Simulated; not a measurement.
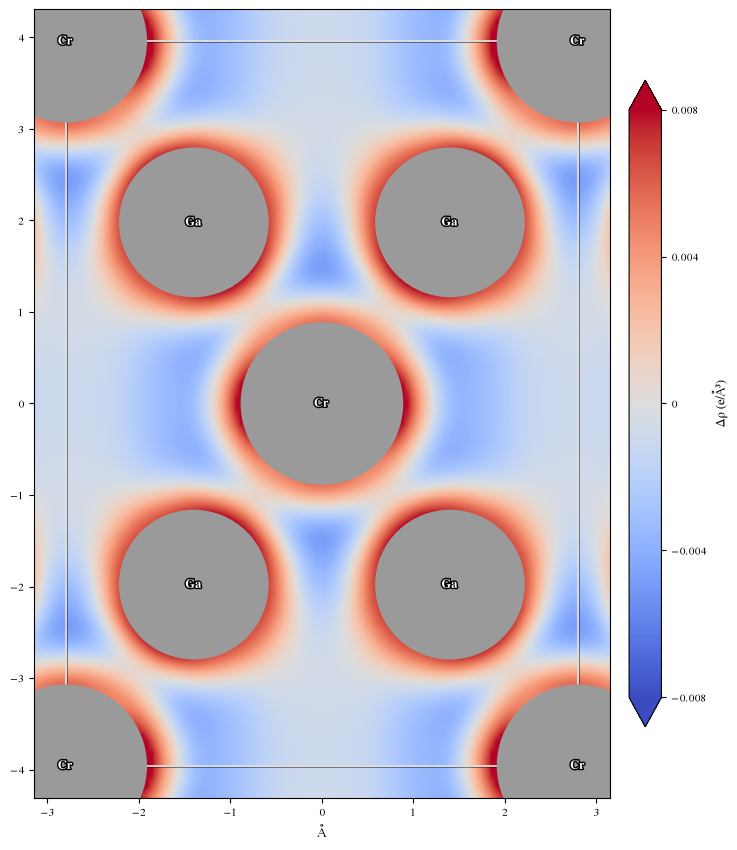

CrGa$_{4}$: difference of two self-consistent densities at the same geometry, ρ(LDA) − ρ(PBE), on the (11̄0) plane of the conventional cell. Grey discs cover the cores, where the PAW densities can't be compared. Cores are masked to 0.9 Å (Cr) and 0.8 Å (Ga).

Space group Im-3m; computed without spin polarisation. The cell comes from a database of computed structures, not from a measurement.

Both runs: unnamed code, scalar-relativistic, plane waves and PAW, same cutoff, k-points and PAW files (made with PBE).

### What differs between the two levels of theory?

Against PBE, and outside the masked cores, the largest gain lies at the edge of the masked core of Cr, and the largest loss, 0.005 e/Å³, lies 1.5 Å from a gallium nucleus and 1.5 Å from a chromium one.
- Bader charges are Cr +0.17 and Ga −0.04 e with PBE and Cr +0.13 and Ga −0.03 e with LDA. Among metals such charges hang on how the charge between the atoms is shared out.
- At this volume the pressure is 3 GPa with PBE and −4 GPa with LDA.

Run times: 29 s (LDA) and 32 s (base cell), on 2 threads of Arm Neoverse N1, with other jobs on the host.
